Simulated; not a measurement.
# SnO2: 6 runs along one coordinate

System: SnO2 (C222₁, 6 atoms in the cell).
Method: DFT PBE+D3(BJ), scalar-relativistic, plane waves, PAW, no spin polarisation.

The 6 runs differ only in the geometry, by a shift of atoms along one path in a fixed cell. The shift s is measured from run 4: O6 moves along the Cartesian direction (−1.00, 0.00, 0.00), and Sn1, Sn2, O3, O4 and O5 with it in fixed proportion. The structure derives from a Materials Project entry.

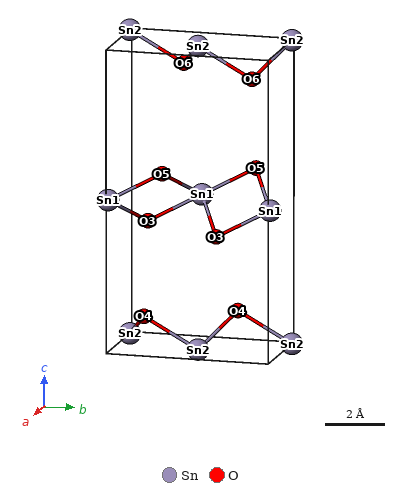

Figure 1. The structure of run 4 (ball-and-stick view of the cell 2 times as large as that of the calculation, set on its symmetry axes, seen slightly off an axis; atoms are numbered from 1 in the order of the input).

## Input of run 4
```yaml
crystal:
  lattice:
    - [3.2914593056, 0.0, 0.0]
    - [-1.6457296528, 2.8504873742, 0.0]
    - [0.0, 0.0, 10.5913895093]
  atoms:
    - { symbol: Sn, position: [-0.0779839477, 0.0, 0.5] }
    - { symbol: Sn, position: [0.0779839477, 0.0, 0.0] }
    - { symbol: O, position: [0.5876925777, 0.3333333333, 0.4017901351] }
    - { symbol: O, position: [0.7456407556, 0.3333333333, 0.0982098649] }
    - { symbol: O, position: [0.2543592444, 0.6666666667, 0.5982098649] }
    - { symbol: O, position: [0.4123074223, 0.6666666667, 0.9017901351] }
basis:
  ecutwfc: 520.0
kpoints:
  mp_grid: { grid: [12, 12, 4] }
hamiltonian:
  xc: pbe
  dispersion: d3bj
scf:
  occupations: { method: gaussian, width: 0.05 }
output:
  forces: true
  stress: true
  eigenvalues: true
```

Command:
```bash
dft run input.yaml --threads 2 --pin off --max-ram 4096MiB --backend cpu --events-out ev --progress --plain --runs-dir out
```

Run 3 differs from it as follows:
```diff
-    - { symbol: Sn, position: [-0.0779839477, 0.0, 0.5] }
-    - { symbol: Sn, position: [0.0779839477, 0.0, 0.0] }
-    - { symbol: O, position: [0.5876925777, 0.3333333333, 0.4017901351] }
-    - { symbol: O, position: [0.7456407556, 0.3333333333, 0.0982098649] }
-    - { symbol: O, position: [0.2543592444, 0.6666666667, 0.5982098649] }
-    - { symbol: O, position: [0.4123074223, 0.6666666667, 0.9017901351] }
+    - { symbol: Sn, position: [-0.1169759215, 0.0, 0.5] }
+    - { symbol: Sn, position: [0.1169759215, 0.0, 0.0] }
+    - { symbol: O, position: [0.5482055332, 0.3333333333, 0.4017901351] }
+    - { symbol: O, position: [0.7851278001, 0.3333333333, 0.0982098649] }
+    - { symbol: O, position: [0.2148721999, 0.6666666667, 0.5982098649] }
+    - { symbol: O, position: [0.4517944668, 0.6666666667, 0.9017901351] }
```

## Results, with one run withheld

| run | shift s of O6 (Å) | free energy per atom, from the lowest run given (meV) | pressure (GPa) | gap on the mesh (eV) | force along the path (eV/Å) |
| --- | --- | --- | --- | --- | --- |
| 1 | −0.3899 | 0.00 | −8.63 | 1.77 | −0.060 |
| 2 | −0.2599 | 1.66 | −8.59 | 1.75 | −0.091 |
| 3 | −0.1300 | ? | ? | ? | ? |
| 4 | 0.0000 | 5.80 | −8.49 | 1.69 | −0.084 |
| 5 | 0.1300 | 7.27 | −8.46 | 1.67 | −0.048 |
| 6 | 0.2599 | 7.80 | −8.45 | 1.67 | 0.000 |

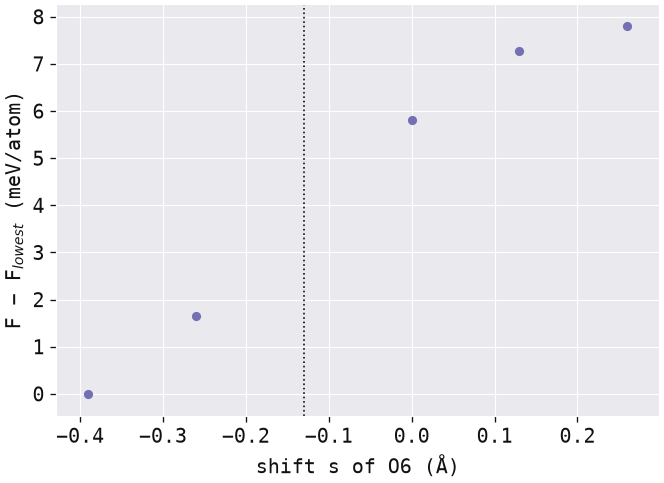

Figure 2. Free energy per atom of the runs given; the dotted line marks run 3.

Estimate the energy of run 3 from the others.

A cubic polynomial in the coordinate, fitted to the 5 runs given, misses them by at most 0.02 meV per atom. With x = s + 0.0520, it reads F = 5.0077 + 15.525 x − 9.9983 x² − 35.674 x³ (meV per atom). At run 3 it gives 3.75 meV per atom, and the run itself gives 3.77. The slope of the fit gives a force −dF/ds of −0.099 eV/Å along the path (summed over the atoms that move), and the printed forces give −0.100 eV/Å. The fit has no minimum inside this range. The gap on the mesh goes, without turning, from 1.77 eV in run 1 to 1.67 eV in run 6; run 3 has 1.72 eV. These are gaps of this functional on this mesh, which can miss the band edges; they aren't the measured gap.

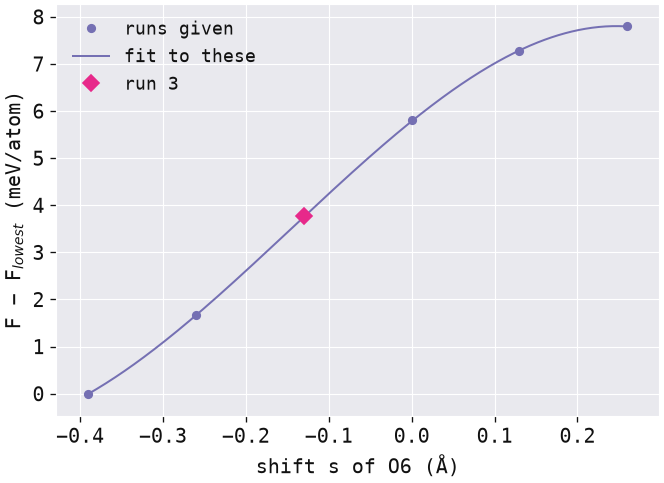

Figure 3. The fit and the withheld run.

## Output, shortened to warnings, some set-up lines, iterations and results (run 3)
```
Basis set: ecut = 520 eV, 2667 PW (Γ), exchange–correlation on 50×50×160 points (8 copies of the dense FFT grid, shifted against one another)
Symmetry: 4 space group operations
k-points: 129 of 576 (time reversal used)
Initial density: superposition of atomic densities (neutral atoms: chi_scale 0, normalization atom), corrected by the library's trained network
[...]
SCF iter   1: F=—  HF=-14317.829743 eV  |F-HF|=—  |Δ(HF+E_count)|=         —  Δρ=2.01e-3  dr2=2.41e-3  ethr=1.77e-3  ⟨swp⟩=6.2  Hψ=18472  notcnv=0
SCF iter   2: F=—  HF=-14317.831058 eV  |F-HF|=—  |Δ(HF+E_count)|=   1.32e-3  Δρ=1.06e-3  dr2=5.21e-4  ethr=4.64e-6  ⟨swp⟩=2.0  Hψ=8494  notcnv=0  defer=12
SCF iter   3: F=—  HF=-14317.831423 eV  |F-HF|=—  |Δ(HF+E_count)|=   3.65e-4  Δρ=3.81e-4  dr2=1.62e-4  ethr=1.00e-6  ⟨swp⟩=2.0  Hψ=5430  notcnv=0  defer=6
SCF iter   4: F=—  HF=-14317.831429 eV  |F-HF|=—  |Δ(HF+E_count)|=   5.57e-6  Δρ=8.07e-5  dr2=6.96e-6  ethr=3.12e-7  ⟨swp⟩=2.0  Hψ=5466  notcnv=0  defer=6
SCF iter   5: F=—  HF=-14317.831387 eV  |F-HF|=—  |Δ(HF+E_count)|=   4.14e-5  Δρ=3.24e-5  dr2=8.86e-7  ethr=1.34e-8  ⟨swp⟩=2.0  Hψ=7227  notcnv=0  defer=6
SCF iter   6: F=—  HF=-14317.831388 eV  |F-HF|=—  |Δ(HF+E_count)|=   5.40e-7  Δρ=1.25e-5  dr2=1.79e-7  ethr=1.70e-9  ⟨swp⟩=2.0  Hψ=5426  notcnv=0  defer=6
SCF iter   7: F=-14317.831388 eV  HF=-14317.831388 eV  |F-HF|=1.92e-9  |Δ(HF+E_count)|=   4.00e-9  Δρ=2.45e-6  dr2=6.79e-9  ethr=1.92e-10  ⟨swp⟩=9.2  Hψ=17380  notcnv=0
SCF 1 converged in 7 iterations: F = -14317.831388 eV  dr2 = 6.79e-9
SCF converged after 7 iterations
Free energy (F): -14317.831388 eV
Harris-Foulkes:  -14317.831388 eV  (|F-HF|=1.92e-9)
Internal energy: -14317.831388 eV  (E = F + TS)
E sigma→0 (E₀):  -14317.831388 eV
Fermi energy:    5.306197 eV
--- Per-component energies (eV) ---
  E_band       = -351.304792
  E_kinetic    = 1067.388678
  E_local      = -4659.998897  (includes V_loc(G=0)·N_el)
  E_nonlocal   = 132.329984
  E_hartree    = 2274.954300
  E_xc         = -1052.215832
  E_vxc        = -559.750458  (∫ρ·V_xc dr)
  E_paw        = -8922.464378  (= ΣΔE_a)
  E_vpaw       = -881.189468  (= ΣTr[D̂ρ^β])
  E_aug_tail   = 0.003000  (compensation charges beyond the density's cutoff)
  E_ewald      = -3156.914309
  E_disp       = -0.913934  (pairwise vdW)
  E_smearing   = -0.000000  (= −TS)
  E_closure    = 0.000000  (closes the sum)
  Σ components = -14317.831388   (vs F -14317.831388, Δ=0.00e0)
--- Forces (eV/Å), atoms counted from 1 ---
  atom   1  Sn    -0.05041000     0.00000000     0.00000000
  atom   2  Sn     0.05041000     0.00000000     0.00000000
  atom   3  O     -0.00003261    -0.00350431     0.69774021
  atom   4  O      0.00003261    -0.00350431    -0.69774021
  atom   5  O     -0.00003261     0.00350431    -0.69774021
  atom   6  O      0.00003261     0.00350431     0.69774021
  max |Σ_I F_I| component: 8.67e-19 eV/Å
--- Stress (GPa, compression-positive) ---
       -9.980099       0.000000       0.000000
        0.000000     -10.118140       0.000000
        0.000000       0.000000      -5.528885
  P = ⅓ Tr σ = -8.5424 GPa (-85.424 kbar)
```

Cost: 6 timed runs behind this (PBE+D3(BJ) single point; inputs of 6 atoms) took 7.6 to 27 s of wall time each (median 24 s), on 2 threads of Arm Neoverse V1. The hosts were shared, and the program was a development build.
